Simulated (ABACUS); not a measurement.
**Single-point calculation of SiC (part 1 of 2)**

- system: SiC (P6₃mc, 12 atoms in the cell)
- method: Kohn-Sham DFT of a periodic cell, PBE, PseudoDojo NC SR 0.4.1 PBE standard, no spin polarisation (ABACUS 3.10.1)

The structure derives from an entry of the Crystallography Open Database. It belongs to a series of runs on one base structure; here: dispersion = none.

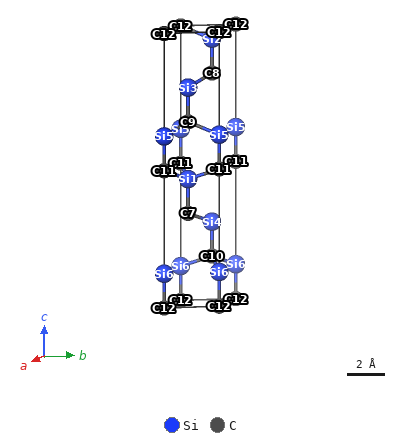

The structure as given in the input (ball-and-stick view of the cell of the calculation, seen slightly off an axis; atoms are numbered from 1 in the order of the input). An atom can appear more than once, as a periodic image. Near neighbours in the periodic cell (some may lie outside the picture): Si has 4 C at 1.90 Å; C has 4 Si at 1.90 Å.

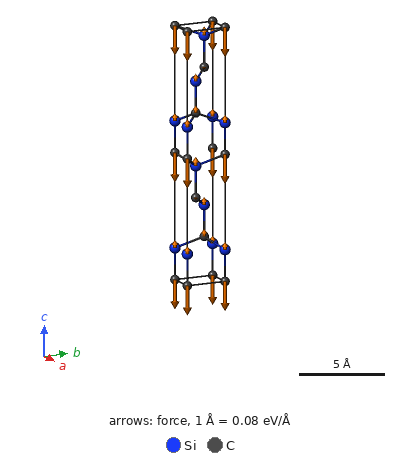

Forces on the atoms as orange arrows (ball-and-stick view of the cell of the calculation, seen slightly off an axis). The largest act on C11, C12 (0.14 eV/Å); Si1, Si2 (0.04 eV/Å). Atoms are counted from 1 in the order of the input and aren't labelled in the picture. The geometry is not a stationary point of this energy.

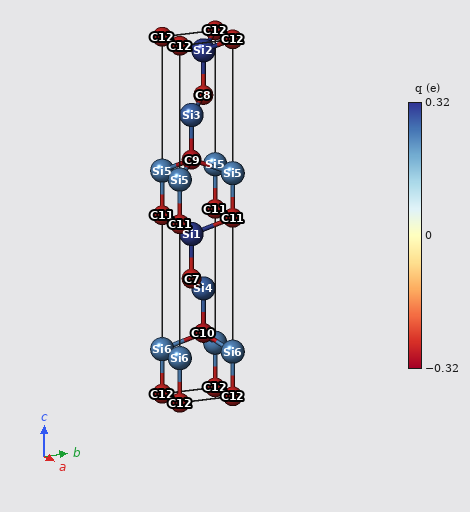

Mulliken charges, as the colour of each atom (ball-and-stick view of the cell of the calculation, seen slightly off an axis; atoms are numbered from 1 in the order of the input; Mulliken charges depend strongly on the basis). By element: Si +0.23 to +0.31 and C −0.28 to −0.26 e.

The input and output of the run follow.

Input
```
INPUT_PARAMETERS
suffix              SiC
calculation         scf
basis_type          lcao
pseudo_dir          ./
orbital_dir         ./
latname             hexagonal
symmetry            1
dft_functional      pbe
ecutwfc             100
pseudo_rcut         7
nspin               1
nbands              29
ks_solver           genelpa
smearing_method     fd
smearing_sigma      0.00367493
scf_thr             1e-07
scf_nmax            100
mixing_type         broyden
mixing_beta         0.7
cal_force           1
cal_stress          1
out_mul             1
out_chg             1
out_pot             2
out_elf             1
```

File STRU
```
ATOMIC_SPECIES
Si 28.0850 Si.upf
C 12.0110 C.upf

NUMERICAL_ORBITAL
Si_confined-atom_7au_2s2p1d.orb
C_confined-atom_6au_2s2p1d.orb

LATTICE_CONSTANT
5.8487023557

LATTICE_PARAMETERS
4.9014539580

ATOMIC_POSITIONS
Direct

Si
0.0
6
0.6666666667 0.3333333333 0.4583000000 1 1 1
0.3333333333 0.6666666667 0.9583000000 1 1 1
0.6666666667 0.3333333333 0.7917000000 1 1 1
0.3333333333 0.6666666667 0.2917000000 1 1 1
0.0000000000 0.0000000000 0.6250000000 1 1 1
0.0000000000 0.0000000000 0.1250000000 1 1 1

C
0.0
6
0.6666666667 0.3333333333 0.3333000000 1 1 1
0.3333333333 0.6666666667 0.8333000000 1 1 1
0.6666666667 0.3333333333 0.6667000000 1 1 1
0.3333333333 0.6666666667 0.1667000000 1 1 1
0.0000000000 0.0000000000 0.5000000000 1 1 1
0.0000000000 0.0000000000 0.0000000000 1 1 1
```

File KPT
```
K_POINTS
0
Gamma
10 10 2 0 0 0
```

Launched with:
```bash
OMP_NUM_THREADS=1 mpirun -np 4 abacus > log
```

Output
```
ABACUS v3.10.1

               Atomic-orbital Based Ab-initio Computation at UStc

 ------------------------------------------------------------------------------------

 READING GENERAL INFORMATION
                           global_out_dir = OUT.SiC/
                           global_in_card = INPUT
                               pseudo_dir = ./
                              orbital_dir = ./
                                    DSIZE = 4
                                    GSIZE = 1

 READING UNITCELL INFORMATION
                                    ntype = 2
                  lattice constant (Bohr) = 5.8487
              lattice constant (Angstrom) = 3.095

 READING ATOM TYPE 1
                               atom label = Si
                      L=0, number of zeta = 2
                      L=1, number of zeta = 2
                      L=2, number of zeta = 1
             number of atom for this type = 6

 READING ATOM TYPE 2
                               atom label = C
                      L=0, number of zeta = 2
                      L=1, number of zeta = 2
                      L=2, number of zeta = 1
             number of atom for this type = 6

                        TOTAL ATOM NUMBER = 12
DIRECT COORDINATES
    atom                   x                   y                   z     mag                  vx                  vy                  vz
taud_Si1            0.6666666667        0.3333333333        0.4583000000  0.0000        0.0000000000        0.0000000000        0.0000000000
taud_Si2            0.3333333333        0.6666666667        0.9583000000  0.0000        0.0000000000        0.0000000000        0.0000000000
taud_Si3            0.6666666667        0.3333333333        0.7917000000  0.0000        0.0000000000        0.0000000000        0.0000000000
taud_Si4            0.3333333333        0.6666666667        0.2917000000  0.0000        0.0000000000        0.0000000000        0.0000000000
taud_Si5            0.0000000000        0.0000000000        0.6250000000  0.0000        0.0000000000        0.0000000000        0.0000000000
taud_Si6            0.0000000000        0.0000000000        0.1250000000  0.0000        0.0000000000        0.0000000000        0.0000000000
taud_C1            0.6666666667        0.3333333333        0.3333000000  0.0000        0.0000000000        0.0000000000        0.0000000000
taud_C2            0.3333333333        0.6666666667        0.8333000000  0.0000        0.0000000000        0.0000000000        0.0000000000
taud_C3            0.6666666667        0.3333333333        0.6667000000  0.0000        0.0000000000        0.0000000000        0.0000000000
taud_C4            0.3333333333        0.6666666667        0.1667000000  0.0000        0.0000000000        0.0000000000        0.0000000000
taud_C5            0.0000000000        0.0000000000        0.5000000000  0.0000        0.0000000000        0.0000000000        0.0000000000
taud_C6            0.0000000000        0.0000000000        0.0000000000  0.0000        0.0000000000        0.0000000000        0.0000000000

                          Volume (Bohr^3) = 849.247
                             Volume (A^3) = 125.845

 Lattice vectors: (Cartesian coordinate: in unit of a_0)
                   +1                  +0                  +0
                 -0.5           +0.866025                  +0
                   +0                  +0            +4.90145
 Reciprocal vectors: (Cartesian coordinate: in unit of 2 pi/a_0)
                   +1            +0.57735                  -0
                   -0             +1.1547                  -0
                   +0                  -0           +0.204021
 The esolver type has been set to : ksdft_lcao

                PAO radial cut off (Bohr) = 7

 Read in pseudopotential file is Si.upf
                     pseudopotential type = NC
          exchange-correlation functional = PBE
                 nonlocal core correction = 1
                        valence electrons = 4
                                     lmax = 2
                           number of zeta = 2
                     number of projectors = 6
                           L of projector = 0
                           L of projector = 0
                           L of projector = 1
                           L of projector = 1
                           L of projector = 2
                           L of projector = 2
                PAO radial cut off (Bohr) = 7

 Read in pseudopotential file is C.upf
                     pseudopotential type = NC
          exchange-correlation functional = PBE
                 nonlocal core correction = 1
                        valence electrons = 4
                                     lmax = 1
                           number of zeta = 2
                     number of projectors = 4
                           L of projector = 0
                           L of projector = 0
                           L of projector = 1
                           L of projector = 1
     initial pseudo atomic orbital number = 48

 SETUP THE ELECTRONS NUMBER
            electron number of element Si = 4
      total electron number of element Si = 24
             electron number of element C = 4
       total electron number of element C = 24
            AUTOSET number of electrons:  = 48
                           occupied bands = 24
                                   NLOCAL = 156
                                   NBANDS = 29
                                   NBANDS = 29
                                   NLOCAL = 156

 SETUP THE PLANE WAVE BASIS
 energy cutoff for charge/potential (unit:Ry) = 400
            fft grid for charge/potential = [ 40, 40, 192 ]
                        fft grid division = [ 5, 5, 4 ]
        big fft grid for charge/potential = [ 8, 8, 48 ]
                                     nbxx = 768
                                     nrxx = 76800

 SETUP PLANE WAVES FOR CHARGE/POTENTIAL
                    number of plane waves = 114897
                         number of sticks = 955

 PARALLEL PW FOR CHARGE/POTENTIAL
     PROC   COLUMNS(POT)             PW
        1            239          28727
        2            239          28727
        3            238          28722
        4            239          28721
 --------------- sum -------------------
        4            955         114897
                            number of |g| = 5072
                                  max |g| = 346.493
                                  min |g| = 1.33333

----------- Double Check Mixing Parameters Begin ------------
mixing_type: broyden
mixing_beta: 0.7
mixing_gg0: 1
mixing_gg0_min: 0.1
mixing_ndim: 8
----------- Double Check Mixing Parameters End ------------

 LATTICE VECTORS: (CARTESIAN COORDINATE: IN UNIT OF A0)
                   +1                  +0                  +0
                 -0.5           +0.866025                  +0
                   +0                  +0            +4.90145
                       right hand lattice = 1
                                   NORM_A = 1
                                   NORM_B = 1
                                   NORM_C = 4.90145
                           ALPHA (DEGREE) = 90
                           BETA  (DEGREE) = 90
                           GAMMA (DEGREE) = 120

 The lattice vectors have been changed (STRU_SIMPLE.cif)

(for optimal symmetric configuration:)
                             BRAVAIS TYPE = 4
                     BRAVAIS LATTICE NAME = 04. Hexagonal cell
                                    ibrav = 4
                                    IBRAV = 4
                                  BRAVAIS = HEXAGONAL CELL
                       LATTICE CONSTANT A = 1
                                C/A RATIO = 4.90145
Original cell was already a primitive cell.
                        ROTATION MATRICES = 24
              PURE POINT GROUP OPERATIONS = 6
                   SPACE GROUP OPERATIONS = 12
                                       C2 = 0
                                       C3 = 2
                                       C4 = 0
                                       C6 = 0
                                       S1 = 3
                                       S3 = 0
                                       S4 = 0
                                       S6 = 0
                              POINT GROUP = C_3v
                                       C2 = 1
                                       C3 = 2
                                       C4 = 0
                                       C6 = 2
                                       S1 = 6
                                       S3 = 0
                                       S4 = 0
                                       S6 = 0
               POINT GROUP IN SPACE GROUP = C_6v

 SETUP K-POINTS
                                    nspin = 1
                   Input type of k points = Monkhorst-Pack(Gamma)
                                   nkstot = 200
                       right hand lattice = 1
(for reciprocal lattice: )
                             BRAVAIS TYPE = 4
                     BRAVAIS LATTICE NAME = 04. Hexagonal cell
                                    ibrav = 4
                       right hand lattice = 1
(for k-lattice: )
                             BRAVAIS TYPE = 4
                     BRAVAIS LATTICE NAME = 04. Hexagonal cell
                                    ibrav = 4
                       right hand lattice = 1
                        ROTATION MATRICES = 24
                               nkstot_ibz = 28
K-POINTS REDUCTION ACCORDING TO SYMMETRY
     IBZ    DIRECT_X    DIRECT_Y    DIRECT_Z  WEIGHT  ibz2bz
       1  0.00000000  0.00000000  0.00000000  0.0050       0
       2 -0.10000000  0.10000000  0.00000000  0.0300       1
       3 -0.20000000  0.20000000  0.00000000  0.0300       2
       4 -0.30000000  0.30000000  0.00000000  0.0300       3
       5 -0.40000000  0.40000000  0.00000000  0.0300       4
       6  0.50000000  0.50000000  0.00000000  0.0150       5
       7 -0.10000000  0.20000000  0.00000000  0.0300      11
       8 -0.20000000  0.30000000  0.00000000  0.0600      12
       9 -0.30000000  0.40000000  0.00000000  0.0600      13
      10  0.50000000  0.40000000  0.00000000  0.0600      14
      11 -0.20000000  0.40000000  0.00000000  0.0300      22
      12  0.50000000  0.30000000  0.00000000  0.0600      23
      13  0.40000000  0.40000000  0.00000000  0.0300      24
      14  0.40000000  0.30000000  0.00000000  0.0300      33
      15  0.00000000  0.00000000  0.50000000  0.0050     100
      16 -0.10000000  0.10000000  0.50000000  0.0300     101
      17 -0.20000000  0.20000000  0.50000000  0.0300     102
      18 -0.30000000  0.30000000  0.50000000  0.0300     103
      19 -0.40000000  0.40000000  0.50000000  0.0300     104
      20  0.50000000  0.50000000  0.50000000  0.0150     105
      21 -0.10000000  0.20000000  0.50000000  0.0300     111
      22 -0.20000000  0.30000000  0.50000000  0.0600     112
      23 -0.30000000  0.40000000  0.50000000  0.0600     113
      24  0.50000000  0.40000000  0.50000000  0.0600     114
      25 -0.20000000  0.40000000  0.50000000  0.0300     122
      26  0.50000000  0.30000000  0.50000000  0.0600     123
      27  0.40000000  0.40000000  0.50000000  0.0300     124
      28  0.40000000  0.30000000  0.50000000  0.0300     133

                               nkstot now = 28
[... K-POINTS DIRECT COORDINATES: 28 rows ...]

           k-point number in this process = 28
       minimum distributed K point number = 28
[... stars of the k points ...]

[... K-POINTS CARTESIAN COORDINATES: 28 rows ...]

[... K-POINTS DIRECT COORDINATES: 28 rows ...]

 SETUP PLANE WAVES FOR WAVE FUNCTIONS
     energy cutoff for wavefunc (unit:Ry) = 100
              fft grid for wave functions = [ 40, 40, 192 ]
                    number of plane waves = 19607
                         number of sticks = 295

 PARALLEL PW FOR WAVE FUNCTIONS
     PROC   COLUMNS(POT)             PW
        1             73           4899
        2             74           4904
        3             74           4900
        4             74           4904
 --------------- sum -------------------
        4            295          19607

 SET NONLOCAL PSEUDOPOTENTIAL PROJECTORS
 SET NONLOCAL PSEUDOPOTENTIAL PROJECTORS
 max number of nonlocal projetors among all species is 6

 -------------------------------------------
 SELF-CONSISTENT
 -------------------------------------------

 SETUP SEARCHING RADIUS FOR PROGRAM TO SEARCH ADJACENT ATOMS
                  longest orb rcut (Bohr) = 7
   longest nonlocal projector rcut (Bohr) = 1.94
                     search radius (Bohr) = 17.9
              searching radius is (Bohr)) = 17.9
         searching radius unit is (Bohr)) = 5.85
                         PeriodicBoundary = 1
                        Radius(unit:lat0) = 3.06
                                   glayer = [ 5, 5, 2 ]
                             glayer_minus = [ 4, 4, 1 ]

Find the coordinate range of the input atom(unit:lat0).
                                  min_tau = [ -6, -3.46, -4.9 ]
                                  max_tau = [ 6.5, 4.04, 9.6 ]
                                BoxNumber = [ 9, 9, 3 ]

 SETUP EXTENDED REAL SPACE GRID FOR GRID INTEGRATION
                          real space grid = [ 40, 40, 192 ]
                 big cell numbers in grid = [ 8, 8, 48 ]
             meshcell numbers in big cell = [ 5, 5, 4 ]
                        extended fft grid = [ 12, 12, 12 ]
                dimension of extened grid = [ 33, 33, 73 ]
                            UnitCellTotal = 75
              Atom number in sub-FFT-grid = 9
    Local orbitals number in sub-FFT-grid = 117
                                ParaV.nnr = 82422
                                 init_chg = atomic

 LCAO ALGORITHM --------------- ION=   1  ELEC=   1--------------------------------

 Density error is 0.26643125892
----------------------------------------------------------
     Energy           Rydberg                 eV
----------------------------------------------------------
 E_KohnSham     -122.2753103059      -1663.6409448788
 E_Harris       -115.9846129805      -1578.0516168594
 E_Fermi        0.7156611427         9.7370693783
----------------------------------------------------------

 LCAO ALGORITHM --------------- ION=   1  ELEC=   2--------------------------------

 Density error is 0.111199637329
----------------------------------------------------------
     Energy           Rydberg                 eV
----------------------------------------------------------
 E_KohnSham     -123.0018669292      -1673.5262548753
 E_Harris       -126.4529876427      -1720.4811610640
 E_Fermi        0.7926286886         10.7842665630
```
